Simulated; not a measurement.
## AlRu: a failed or faulty run and its cure

System: AlRu (P4/mmm, 2 atoms in the cell).
Method of run A: DFT, PBE, plane waves, PAW, Ueff = 30 eV on Al f.

The structure derives from an entry of the Crystallography Open Database. Text and figures count atoms from 1; the logs count them from 0 in places.

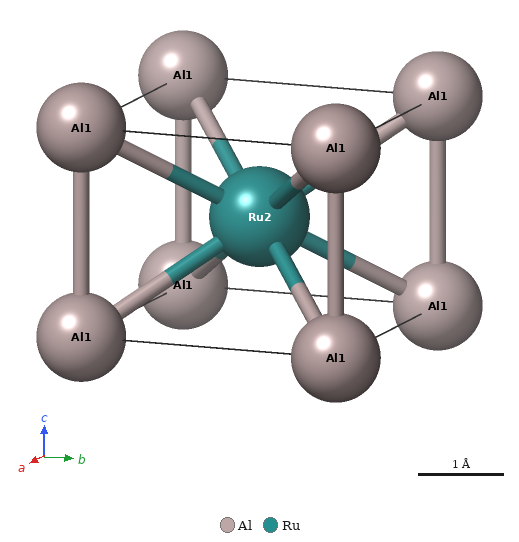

The input geometry (ball-and-stick view of the cell of the calculation, seen slightly off an axis; atoms are numbered from 1 in the order of the input). Near neighbours in the crystal (not all of them lie inside the picture): Al has 2 Al at 2.55 Å and 8 Ru at 2.64 Å; Ru has 8 Al at 2.64 Å and 2 Ru at 2.55 Å.

**The input, run A**
```yaml
crystal:
  lattice:
    - [3.2634776498, 0.0, 0.0]
    - [0.0, 3.2634776498, 0.0]
    - [0.0, 0.0, 2.5455125668]
  atoms:
    - { symbol: Al, position: [0.0, 0.0, 0.0] }
    - { symbol: Ru, position: [0.5, 0.5, 0.5] }
basis:
  ecutwfc: 420
kpoints:
  mp_grid: { grid: [22, 22, 22] }
hamiltonian:
  xc: pbe
  hubbard: { sites: [{ species: Al, l: f, u_eff: 30.0 }] }
scf:
  occupations: { method: gaussian, width: 0.15 }
  max_iter: 60
output:
  forces: true
  eigenvalues: true
  stress: true
```

Command:
```bash
dft run input.yaml --threads 1 --pin off --max-ram 2560MiB --backend cpu --events-out ev --progress --plain --runs-dir out
```

Hardware: 1 thread of Arm Neoverse V2, 128 GiB of memory available, shared host.

**Output (run A)**
```
Error: inconsistent input (hamiltonian.hubbard.sites[].l, hamiltonian.hubbard.sites[].shell): the file of Al doesn't list 4f, and it can't be added: PBE doesn't bind the shell 4f of the free atom, whose level lies at +1.02 eV. Type an atom or ion with it (hamiltonian.pseudopotentials.projection_atoms), take another file or name another shell
```

> What should be changed in this input?

The input was spoiled on purpose: a U on a shell that isn't there (`hamiltonian.hubbard`). The program refused the input: “inconsistent input (hamiltonian.hubbard.sites[].l, hamiltonian.hubbard.sites[].shell): the file of Al doesn't list 4f, and it can't be added: PBE doesn't bind the shell 4f of the free atom, whose level lies at +1.02 eV …”

A run of the same system that converges differs from this input as follows (lines with − go, lines with + come):
```diff
-  hubbard: { sites: [{ species: Al, l: f, u_eff: 30.0 }] }
-  max_iter: 60
```

**Output, shortened to warnings, some set-up lines, iterations and results (run B)**
```
Basis set: ecut = 420 eV, 521 PW (Γ), exchange–correlation on 48×48×36 points (8 copies of the dense FFT grid, shifted against one another)
Symmetry: 16 space group operations
k-points: 936 of 10648
Initial density: superposition of atomic densities (neutral atoms: chi_scale 0, normalization atom), corrected by the library's trained network
[...]
SCF iter   1: F=—  HF=-6416.737237 eV  |F-HF|=—  |Δ(HF+E_count)|=         —  Δρ=5.48e-3  dr2=3.18e-3  ethr=1.77e-3  ⟨swp⟩=5.0  Hψ=68674  notcnv=0
SCF iter   2: F=—  HF=-6416.736481 eV  |F-HF|=—  |Δ(HF+E_count)|=   7.56e-4  Δρ=2.99e-3  dr2=1.13e-3  ethr=1.68e-5  ⟨swp⟩=2.2  Hψ=23637  notcnv=0
SCF iter   3: F=—  HF=-6416.736180 eV  |F-HF|=—  |Δ(HF+E_count)|=   3.00e-4  Δρ=2.89e-4  dr2=6.28e-6  ethr=5.92e-6  ⟨swp⟩=2.7  Hψ=19901  notcnv=0
SCF iter   4: F=—  HF=-6416.736241 eV  |F-HF|=—  |Δ(HF+E_count)|=   6.03e-5  Δρ=7.82e-5  dr2=1.50e-6  ethr=3.30e-8  ⟨swp⟩=2.1  Hψ=21923  notcnv=0
SCF iter   5: F=-6416.736240 eV  HF=-6416.736240 eV  |F-HF|=5.20e-9  |Δ(HF+E_count)|=   3.11e-7  Δρ=9.78e-6  dr2=1.28e-8  ethr=7.91e-9  ⟨swp⟩=2.7  Hψ=20870  notcnv=0
SCF iter   6: F=-6416.736240 eV  HF=-6416.736240 eV  |F-HF|=1.04e-10  |Δ(HF+E_count)|=  7.17e-10  Δρ=1.57e-6  dr2=1.79e-10  ethr=6.76e-11  ⟨swp⟩=2.3  Hψ=42981  notcnv=0
SCF 1 converged in 6 iterations: F = -6416.736240 eV  dr2 = 1.79e-10
SCF converged after 6 iterations
Free energy (F): -6416.736240 eV
Harris-Foulkes:  -6416.736240 eV  (|F-HF|=1.04e-10)
Internal energy: -6416.715503 eV  (E = F + TS)
E sigma→0 (E₀):  -6416.725871 eV
Entropy (-TS):   -0.020738 eV (-10.369 meV/atom)
Fermi energy:    16.477939 eV
--- Per-component energies (eV) ---
  E_band       = -123.667563
  E_kinetic    = 543.616564
  E_local      = -1863.378264  (includes V_loc(G=0)·N_el)
  E_nonlocal   = 355.205891
  E_hartree    = 669.264493
  E_xc         = -232.145722
  E_vxc        = -270.620177  (∫ρ·V_xc dr)
  E_paw        = -3929.362623  (= ΣΔE_a)
  E_vpaw       = -227.020300  (= ΣTr[D̂ρ^β])
  E_aug_tail   = -0.000180  (compensation charges beyond the density's cutoff)
  E_ewald      = -1959.915661
  E_smearing   = -0.020738  (= −TS)
  E_closure    = -0.000000  (closes the sum)
  Σ components = -6416.736240   (vs F -6416.736240, Δ=0.00e0)
--- Forces (eV/Å), atoms counted from 1 ---
  atom   1  Al    -0.00000000    -0.00000000     0.00000000
  atom   2  Ru     0.00000000     0.00000000     0.00000000
  max |Σ_I F_I| component: 3.73e-29 eV/Å
--- Stress (GPa, compression-positive) ---
       -9.585643       0.000000       0.000000
        0.000000      -9.585643       0.000000
        0.000000       0.000000      47.203327
  P = ⅓ Tr σ = 9.3440 GPa (93.440 kbar)
```

**The two runs side by side**

| quantity | run A | run B |
| --- | --- | --- |
| outcome | refused | converged |
| free energy per atom (eV) | – | −3208.3681 |
| gap on the mesh (eV) | – | 0.00 |
| pressure (GPa) | – | 9.34 |
| volume per atom (Å³) | – | 13.56 |
| largest force (eV/Å) | – | 0.000 |
| SCF iterations | – | 6 |
| irreducible k-points | – | 936 |
| plane waves at Γ | – | 521 |
